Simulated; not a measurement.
The coordinates of a crystal:

```
CELL_PARAMETERS angstrom
9.39332 0.00000 0.00000
0.00000 9.97974 0.00000
0.00000 0.00000 14.94037
ATOMIC_POSITIONS crystal
Cs 0.75000 0.25000 0.25000
Cs 0.75000 0.75000 0.25000
Cs 0.50000 0.78687 0.00000
Cs 0.50000 0.21313 0.00000
P 0.30243 0.00000 0.42806
P 0.80243 0.00000 0.07194
P 0.19757 0.00000 0.07194
P 0.69757 0.00000 0.42806
P 0.50000 0.00000 0.35514
P 0.00000 0.00000 0.14486
Cs 0.75000 0.75000 0.75000
Cs 0.75000 0.25000 0.75000
Cs 0.50000 0.28687 0.50000
Cs 0.50000 0.71313 0.50000
P 0.30243 0.50000 0.92806
P 0.80243 0.50000 0.57194
P 0.19757 0.50000 0.57194
P 0.69757 0.50000 0.92806
P 0.50000 0.50000 0.85514
P 0.00000 0.50000 0.64486
Cs 0.25000 0.25000 0.75000
Cs 0.25000 0.75000 0.75000
Cs 0.00000 0.78687 0.50000
Cs 0.00000 0.21313 0.50000
P 0.80243 0.00000 0.92806
P 0.30243 0.00000 0.57194
P 0.69757 0.00000 0.57194
P 0.19757 0.00000 0.92806
P 0.00000 0.00000 0.85514
P 0.50000 0.00000 0.64486
Cs 0.25000 0.75000 0.25000
Cs 0.25000 0.25000 0.25000
Cs 0.00000 0.28687 0.00000
Cs 0.00000 0.71313 0.00000
P 0.80243 0.50000 0.42806
P 0.30243 0.50000 0.07194
P 0.69757 0.50000 0.07194
P 0.19757 0.50000 0.42806
P 0.00000 0.50000 0.35514
P 0.50000 0.50000 0.14486
```

Q: Before looking at a picture, describe the arrangement of atoms.

A: Formula: Cs2P3. It belongs to space group Fmmm (No. 69) and has a face-centred orthorhombic lattice. The cell comprises 8 formula units: 16 Cs, 24 P. Each P atom is coordinated by six Cs and two P (3.58 to 3.77 Å to Cs, 2.15 Å to P). Cs takes two kinds of site: 8f with eight P at 3.68 to 3.77 Å; 8h with ten P at 3.58 to 3.71 Å. With all bonds counted the structure is a three-dimensional framework. Leaving out the bonds to Cs, what remains is separate P6 groups.

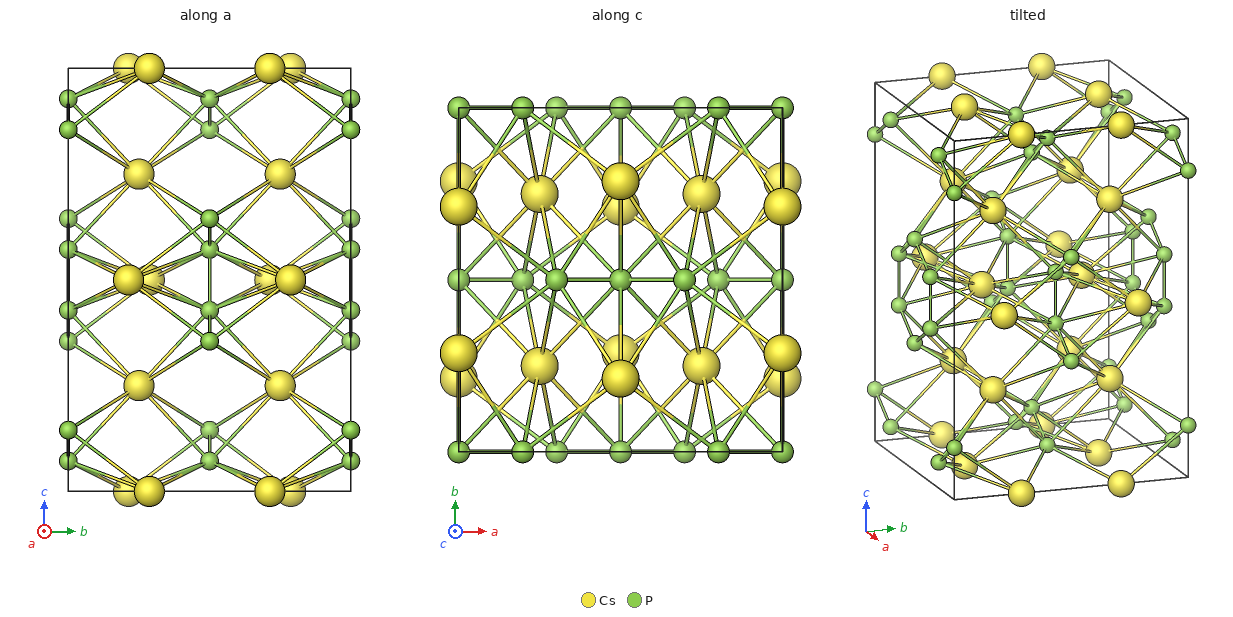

An orthographic ball-and-stick view of the structure, along the a axis, along the c axis and slightly off an axis. Atoms at the boundary of the conventional unit cell (the box) are drawn once for each face, edge or corner they touch.

It goes back to a structure listed in the Materials Project. The final geometry of a relaxation with the program, DFT, r2SCAN+rVV10, plane waves, PAW is shown.

Run time: the r2SCAN+rVV10 relaxation behind this (10 atoms in its input) took 4.2 min of wall time on 4 threads of Intel Xeon at 2.5 GHz (Skylake/Cascade Lake), with a peak memory of 2.4 GiB. Command: `dft run input.yaml --threads 4 --pin off --max-ram 4608MiB --backend cpu --events-out ev --progress --plain --runs-dir out`. The host was shared with other jobs. The program was a development build.
